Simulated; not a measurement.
The coordinates of a crystal:

```
CELL_PARAMETERS angstrom
5.45050 0.00000 0.00000
0.00000 2.72525 -2.72525
0.00000 11.35773 11.35773
ATOMIC_POSITIONS crystal
Ga 0.00000 0.00000 0.79993
Ga 0.50000 0.50000 0.20007
Ga 0.00000 0.00000 0.32004
Ga 0.50000 0.50000 0.44001
Ga 0.00000 0.00000 0.55999
Ga 0.50000 0.50000 0.67996
P 0.75000 0.00000 0.44001
P 0.25000 0.50000 0.55999
P 0.75000 0.00000 0.67996
P 0.25000 0.50000 0.79993
P 0.75000 0.00000 0.20007
P 0.25000 0.50000 0.32004
```

### Work out the structure from the coordinates.

Formula: GaP. Cell content: 6 Ga, 6 P, that is 6 formula units. Ga takes three kinds of site: two a cell with three P in a trigonal pyramidal arrangement at 2.36 Å; two a cell with four P in a tetrahedral arrangement at 2.36 Å; two a cell with four P in a tetrahedral arrangement at 2.36 Å. P takes three kinds of site: two a cell with four Ga in a tetrahedral arrangement at 2.36 Å; two a cell with four Ga in a tetrahedral arrangement at 2.36 Å; two a cell with three Ga in a trigonal pyramidal arrangement at 2.36 Å. The contacts within bonding distance build GaP layers parallel to (001).

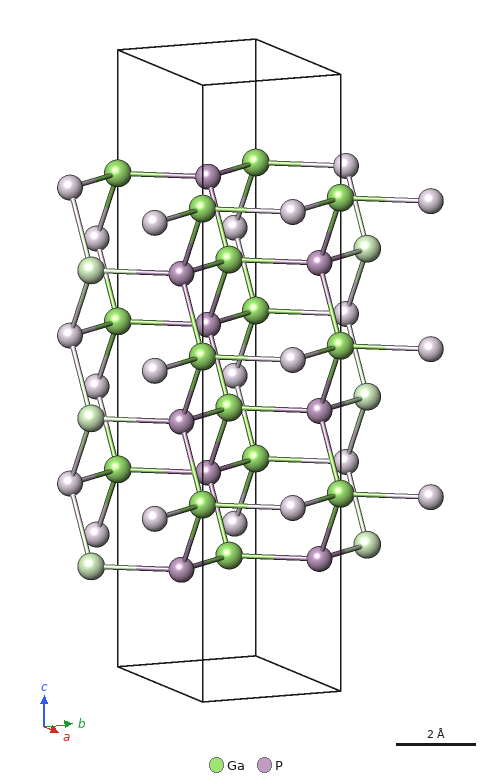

Crystal structure, ball-and-stick style, seen slightly off an axis. The simulation cell is drawn as a box. Every bond is drawn to its end, so some atoms lie outside the box, in fainter colours. Colours: gallium green, phosphorus pink.

It goes back to a structure as deposited in the Crystallography Open Database. The crystal was then opened or pressed together across a cut. A calculation with the program used it as input.

At this level of theory the run's own cell isn't at rest (forces up to 1.8 eV/Å), so its distances can differ from those at equilibrium, the more so the softer the solid.

Timing: the PBE single point behind this (12 atoms in its input) took 11 s on 2 threads of AMD EPYC 9R45 (Zen 5), with a peak memory of 0.82 GiB. The command was `dft run input.yaml --threads 2 --pin off --max-ram 5120MiB --backend cpu --events-out ev --progress --plain --runs-dir out`. The host was shared, so the time is rough. The program was a development build.
